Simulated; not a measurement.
# Phonon calculation of Al2O3 (part 2 of 2)

Al2O3 (P-3m1, 5 atoms in the cell); DFT r2SCAN, scalar-relativistic, plane waves, PAW, no spin polarisation; cutoff 500 eV, 12×12×4 k-mesh, Gaussian smearing of 0.05 eV. The structure derives from a Materials Project entry. It belongs to a series of runs on one base structure; here: zone-centre modes of this cell by finite displacements.

Geometry of the input (Å; fractional positions):
```
2.9859  0.0000  0.0000
-1.4929  2.5858  0.0000
0.0000  0.0000  7.6002
Al 0.0000  0.0000  0.2809
Al 0.0000  0.0000  0.7191
O  0.3333  0.6667  0.2045
O  0.6667  0.3333  0.7955
O  0.0000  0.0000  0.5000
```

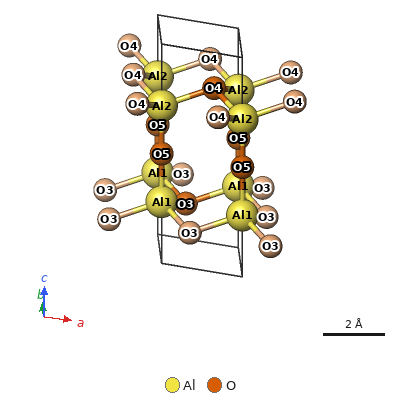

*The input geometry (ball-and-stick view of the cell of the calculation, seen at an oblique angle; neighbours outside the cell are drawn fainter; atoms are numbered from 1 in the order of the input). An atom can appear more than once, as a periodic image.*

Log, continued
```
SCF iter   1: F=—  HF=-2793.857081 eV  |F-HF|=—  |Δ(HF+E_count)|=         —  Δρ=6.93e-5  dr2=1.48e-6  dr2_τ=5.42e-7  ethr=6.02e-9  ⟨swp⟩=2.0  Hψ=16380  notcnv=0  defer=163
preconditioner: auto → none  [insulator: Δε(μ)=3.035 eV  Ē_g=16.385 eV  σ=0.050 eV  W_gap=1.00  n_scr=4 (ndim 8)  ℏωp=23.7 eV  f_vac=0.064  D(μ)=0.00/eV (n_scr^D=0)  ε∞_Penn≈3.1]
SCF iter   2: F=—  HF=-2793.857082 eV  |F-HF|=—  |Δ(HF+E_count)|=   3.50e-7  Δρ=3.18e-5  dr2=2.58e-7  dr2_τ=7.90e-8  ethr=6.02e-9  ⟨swp⟩=2.0  Hψ=4462  notcnv=0  defer=163
SCF iter   3: F=—  HF=-2793.857082 eV  |F-HF|=—  |Δ(HF+E_count)|=   4.30e-8  Δρ=1.52e-5  dr2=4.65e-8  dr2_τ=1.28e-8  ethr=1.08e-9  ⟨swp⟩=2.0  Hψ=4262  notcnv=0  defer=163
SCF iter   4: F=—  HF=-2793.857082 eV  |F-HF|=—  |Δ(HF+E_count)|=   3.51e-8  Δρ=6.24e-6  dr2=9.45e-9  dr2_τ=1.71e-9  ethr=1.94e-10  ⟨swp⟩=2.7  Hψ=4539  notcnv=0  defer=163
SCF iter   5: F=—  HF=-2793.857082 eV  |F-HF|=—  |Δ(HF+E_count)|=   4.44e-9  Δρ=1.24e-6  dr2=3.17e-10  dr2_τ=9.31e-11  ethr=3.94e-11  ⟨swp⟩=2.1  Hψ=4178  notcnv=0  defer=163
SCF iter   6: F=-2793.857082 eV  HF=-2793.857082 eV  |F-HF|=1.14e-11  |Δ(HF+E_count)|=  3.71e-10  Δρ=2.83e-7  dr2=2.16e-11  dr2_τ=5.63e-12  ethr=1.00e-12  ⟨swp⟩=4.4  Hψ=9381  notcnv=0
SCF 5 converged in 6 iterations: F = -2793.857082 eV  dr2 = 2.16e-11
  greatest PAW one-centre occupation: 0.869 electrons in one spin orbital (limit 2), on the O atom at site 4 (counted from 0), in its partial waves of l = 0
iter 1 solved again at ethr=2.00e-6 eV; its pass at ethr=3.10e-3 eV (dr2=4.80e-4 eV) is discarded
SCF iter   1: F=—  HF=-2793.858879 eV  |F-HF|=—  |Δ(HF+E_count)|=         —  Δρ=1.19e-3  dr2=5.89e-4  dr2_τ=7.75e-5  ethr=2.00e-6  ⟨swp⟩=2.0  Hψ=18025  notcnv=0  defer=163
preconditioner: auto → none  [insulator: Δε(μ)=3.110 eV  Ē_g=16.408 eV  σ=0.050 eV  W_gap=1.00  n_scr=4 (ndim 8)  ℏωp=23.7 eV  f_vac=0.066  D(μ)=0.00/eV (n_scr^D=0)  ε∞_Penn≈3.1]
SCF iter   2: F=—  HF=-2793.858914 eV  |F-HF|=—  |Δ(HF+E_count)|=   3.49e-5  Δρ=4.65e-4  dr2=6.67e-5  dr2_τ=9.84e-6  ethr=2.00e-6  ⟨swp⟩=2.0  Hψ=4073  notcnv=0  defer=163
SCF iter   3: F=—  HF=-2793.858932 eV  |F-HF|=—  |Δ(HF+E_count)|=   1.77e-5  Δρ=2.18e-4  dr2=1.74e-5  dr2_τ=3.32e-6  ethr=2.78e-7  ⟨swp⟩=2.0  Hψ=4372  notcnv=0  defer=163
SCF iter   4: F=—  HF=-2793.858933 eV  |F-HF|=—  |Δ(HF+E_count)|=   1.49e-6  Δρ=6.07e-5  dr2=9.21e-7  dr2_τ=1.39e-7  ethr=7.24e-8  ⟨swp⟩=2.0  Hψ=4227  notcnv=0  defer=163
SCF iter   5: F=—  HF=-2793.858934 eV  |F-HF|=—  |Δ(HF+E_count)|=   4.82e-7  Δρ=2.06e-5  dr2=2.63e-7  dr2_τ=2.78e-8  ethr=3.84e-9  ⟨swp⟩=2.0  Hψ=4590  notcnv=0  defer=163
SCF iter   6: F=—  HF=-2793.858934 eV  |F-HF|=—  |Δ(HF+E_count)|=   2.13e-8  Δρ=5.95e-6  dr2=1.42e-8  dr2_τ=2.61e-9  ethr=1.10e-9  ⟨swp⟩=2.0  Hψ=4248  notcnv=0  defer=163
SCF iter   7: F=—  HF=-2793.858934 eV  |F-HF|=—  |Δ(HF+E_count)|=   2.47e-9  Δρ=1.65e-6  dr2=8.91e-10  dr2_τ=1.25e-10  ethr=5.91e-11  ⟨swp⟩=2.0  Hψ=4248  notcnv=0  defer=163
SCF iter   8: F=—  HF=-2793.858934 eV  |F-HF|=—  |Δ(HF+E_count)|=  3.94e-10  Δρ=6.90e-7  dr2=1.89e-10  dr2_τ=2.60e-11  ethr=1.00e-12  ⟨swp⟩=5.0  Hψ=10149  notcnv=0
SCF iter   9: F=-2793.858934 eV  HF=-2793.858934 eV  |F-HF|=1.91e-11  |Δ(HF+E_count)|=  1.07e-10  Δρ=1.96e-7  dr2=1.07e-11  dr2_τ=1.65e-12  ethr=1.00e-12  ⟨swp⟩=4.0  Hψ=9096  notcnv=0
SCF 6 converged in 9 iterations: F = -2793.858934 eV  dr2 = 1.07e-11
iter 1 solved again at ethr=1.05e-8 eV; its pass at ethr=3.10e-3 eV (dr2=2.51e-6 eV) is discarded
SCF iter   1: F=—  HF=-2793.858909 eV  |F-HF|=—  |Δ(HF+E_count)|=         —  Δρ=1.64e-4  dr2=5.58e-6  dr2_τ=1.62e-4  ethr=1.05e-8  ⟨swp⟩=3.0  Hψ=17406  notcnv=0  defer=163
eigensolver tolerance schedule calibrated: the retry pair's looser diagonalisation under-reported the residual by θ = 0.55 (0.10/decade); ethr = c·dr2/N_el runs at the constant in force after the calibration composes with the one it found (an armed cap, an earlier calibration), c = 9.9e-2
preconditioner: auto → none  [insulator: Δε(μ)=3.169 eV  Ē_g=16.407 eV  σ=0.050 eV  W_gap=1.00  n_scr=4 (ndim 8)  ℏωp=23.7 eV  f_vac=0.063  D(μ)=0.00/eV (n_scr^D=0)  ε∞_Penn≈3.1]
SCF iter   2: F=—  HF=-2793.858914 eV  |F-HF|=—  |Δ(HF+E_count)|=   5.22e-6  Δρ=8.71e-5  dr2=1.61e-6  dr2_τ=5.00e-7  ethr=1.05e-8  ⟨swp⟩=2.0  Hψ=4471  notcnv=0  defer=163
SCF iter   3: F=—  HF=-2793.858914 eV  |F-HF|=—  |Δ(HF+E_count)|=   1.24e-7  Δρ=4.63e-5  dr2=2.01e-7  dr2_τ=7.40e-8  ethr=6.63e-9  ⟨swp⟩=2.0  Hψ=4016  notcnv=0  defer=163
SCF iter   4: F=—  HF=-2793.858914 eV  |F-HF|=—  |Δ(HF+E_count)|=   1.90e-7  Δρ=1.23e-5  dr2=4.41e-8  dr2_τ=7.88e-9  ethr=8.30e-10  ⟨swp⟩=2.3  Hψ=4467  notcnv=0  defer=163
SCF iter   5: F=—  HF=-2793.858914 eV  |F-HF|=—  |Δ(HF+E_count)|=  7.64e-11  Δρ=3.25e-6  dr2=2.70e-9  dr2_τ=4.14e-10  ethr=1.82e-10  ⟨swp⟩=2.0  Hψ=4254  notcnv=0  defer=163
SCF iter   6: F=—  HF=-2793.858914 eV  |F-HF|=—  |Δ(HF+E_count)|=  6.03e-10  Δρ=1.22e-6  dr2=2.14e-10  dr2_τ=3.65e-11  ethr=1.11e-11  ⟨swp⟩=2.4  Hψ=4327  notcnv=0  defer=163
SCF iter   7: F=-2793.858914 eV  HF=-2793.858914 eV  |F-HF|=4.91e-11  |Δ(HF+E_count)|=  1.41e-10  Δρ=3.75e-7  dr2=6.03e-11  dr2_τ=8.25e-12  ethr=1.00e-12  ⟨swp⟩=4.0  Hψ=9345  notcnv=0
SCF 7 converged in 7 iterations: F = -2793.858914 eV  dr2 = 6.03e-11
WARN: phonons: 8 modes above zero would be rigid motions if what is in doubt were free, and are counted in the zero-point energy, free energy, entropy and heat capacity. With what each adds to F at 1000 K, by the weight of its row in the mesh: 10.76 cm⁻¹ (-0.000 eV; rigid weight 0.979, of which rotation 0.000), 10.76 cm⁻¹ (-0.000 eV; rigid weight 0.979, of which rotation 0.000), 21.08 cm⁻¹ (-0.000 eV; rigid weight 0.930, of which rotation 0.000), 21.08 cm⁻¹ (-0.000 eV; rigid weight 0.930, of which rotation 0.000), 30.27 cm⁻¹ (-0.000 eV; rigid weight 0.905, of which rotation 0.000), 30.27 cm⁻¹ (-0.000 eV; rigid weight 0.905, of which rotation 0.000), and 2 more (-0.000 eV together). Of the body of 5 atoms, joined to periodic images in 3 directions, a piece, atoms that hang together within van der Waals contact, lies beyond contact and within twice that of the rest or of its own images (atoms 0 and 1, taken in the periodic images in which they do not hang together, stand 4.27 Å apart and are out of reach from 8.44 Å): further apart, or in a larger box, it is out of reach and this doubt is gone. Atoms are counted from 0 in the run's list of atoms, and not in a supercell that the run derives from it; the header of the second-order force-constant file, where the run writes one, gives the list as its `site` lines. If the cell is meant as a crystal, declare phonons.rigid_motions: translations: the three translations of the whole cell alone are then left out, and nothing is said of the modes in doubt.
SCF converged after 2 iterations
Free energy (F): -2793.861786 eV
Harris-Foulkes:  -2793.861786 eV  (|F-HF|=5.00e-12)
Internal energy: -2793.861786 eV  (E = F + TS)
E sigma→0 (E₀):  -2793.861786 eV
Fermi energy:    6.366256 eV
--- Per-component energies (eV) ---
  E_band       = -72.823187
  E_kinetic    = 588.815459
  E_local      = -1357.453739  (includes V_loc(G=0)·N_el)
  E_nonlocal   = 161.172264
  E_hartree    = 508.400423
  E_xc         = -297.471594
  E_vxc        = -385.634176  (∫ρ·V_xc dr)
  E_paw        = -1428.746222  (= ΣΔE_a)
  E_vpaw       = -120.706752  (= ΣTr[D̂ρ^β])
  E_aug_tail   = 0.003240  (compensation charges beyond the density's cutoff)
  E_vtau       = 24.179662  (kinetic-family band-sum trace: ∫τ·v_τ [+ j·A + Jᵃ·Aᵃ] dr)
  E_ewald      = -968.365577
  E_core_change = -0.216039  (= ΣΔE_core)
  E_smearing   = -0.000000  (= −TS)
  E_closure    = -0.000000  (closes the sum)
  Σ components = -2793.861786   (vs F -2793.861786, Δ=0.00e0)
--- Forces (eV/Å), atoms counted from 1 ---
  atom   1  Al     0.00000000     0.00000000    -0.00003084
  atom   2  Al     0.00000000    -0.00000000     0.00003084
  atom   3  O     -0.00000000    -0.00000000     0.00136341
  atom   4  O      0.00000000     0.00000000    -0.00136341
  atom   5  O      0.00000000    -0.00000000     0.00000000
  max |Σ_I F_I| component: 2.31e-17 eV/Å
--- Band table (eV; the first three rows and the last of 69) ---
  k-point 0: bands = ["-16.0446", "-15.8689", "-13.1478", "-1.2221", "0.1021", "0.8554", "0.8554", "0.8659", "0.8659", "2.2587", "4.7955", "4.7955", "7.9354", "10.0311", "12.9797", "16.1383", "16.5156"]
  k-point 1: bands = ["-16.0216", "-15.8946", "-13.1438", "-1.3548", "0.4349", "0.8523", "0.8523", "0.8691", "0.8691", "1.9940", "4.7954", "4.7954", "8.2312", "9.6840", "13.3246", "15.1486", "17.5831"]
  k-point 2: bands = ["-15.9784", "-15.9404", "-13.1398", "-1.4589", "0.8501", "0.8501", "0.8714", "0.8714", "0.8858", "1.5860", "4.7953", "4.7953", "8.8294", "9.0477", "13.9976", "14.2636", "18.0301"]
  k-point 68: bands = ["-14.9803", "-14.9803", "-12.6312", "-1.9223", "-1.6064", "-1.6064", "-1.3340", "1.1114", "1.1473", "1.1473", "3.2344", "3.2344", "12.4801", "12.4801", "13.3194", "16.2558", "16.4902"]
--- Phonons: 5 displaced members + reference (amplitude 0.02 Å, Σ member SCF iterations 40) ---
  symmetry images taken by strict's conditions (phonons.symmetry_images: auto; settled by no image being taken that strict refuses)
  ASR residual: 7.571e-4 → 0.000e0 eV/Å²; symmetrization residual: 2.410e-4 eV/Å²
  largest component of a force at the reference: 1.4e-3 eV/Å
  ASR residual per site (eV/Å²): 2.11e-4 2.11e-4 3.28e-4 3.28e-4 7.57e-4
  Γ frequencies (cm⁻¹): 0.00 0.00 0.00 60.22 60.22 121.51 121.51 388.39 516.42 627.86 627.86 628.86 628.86 775.67 1165.19
  density of states and harmonic sums: on the 24×24×8 q-mesh, interpolated from the force constants of a 1×1×1 supercell (no non-analytic term)
  largest difference from the sums on the solved wave vectors: F 7.23e-2 eV, S 3.03e-4 and C_V 2.44e-4 eV/K
  zero-point energy: 0.408611 eV/cell   skipped modes (ω ≤ 0): 86, of them read as no rigid motion or as one in doubt: 83 (1.591e-1 modes/cell left out, lowest -234.08 cm⁻¹)   rigid motions above zero, counted: 8   left out of the sums: 1.06e-2 of the cell's modes: C_V's classical limit lies that fraction below 3 k_B per atom; for a crystal, a wire or a layer, F and S can be off by more, and a phonons.interpolated_qmesh denser along its periods is the remedy for the sampling
```

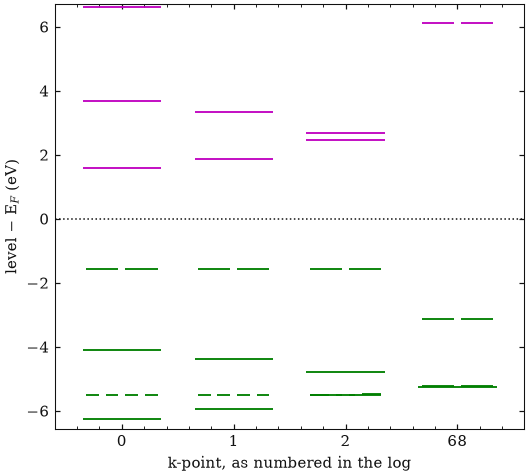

*Kohn–Sham levels near the Fermi level (dotted) at the few k-points that the log prints; levels within 0.02 eV of each other stand side by side.*

Among these points the highest filled and lowest empty levels are 3.14 eV apart, which is the gap on the mesh.

Run time: the r2SCAN phonon run behind this took 93 s of wall time on 2 threads of Arm Neoverse V2, with a peak memory of 0.95 GiB. Command: `dft run input.yaml --threads 2 --pin off --max-ram 5120MiB --backend cpu --events-out ev --progress --plain --runs-dir out`. The host was shared, and the program was a development build.
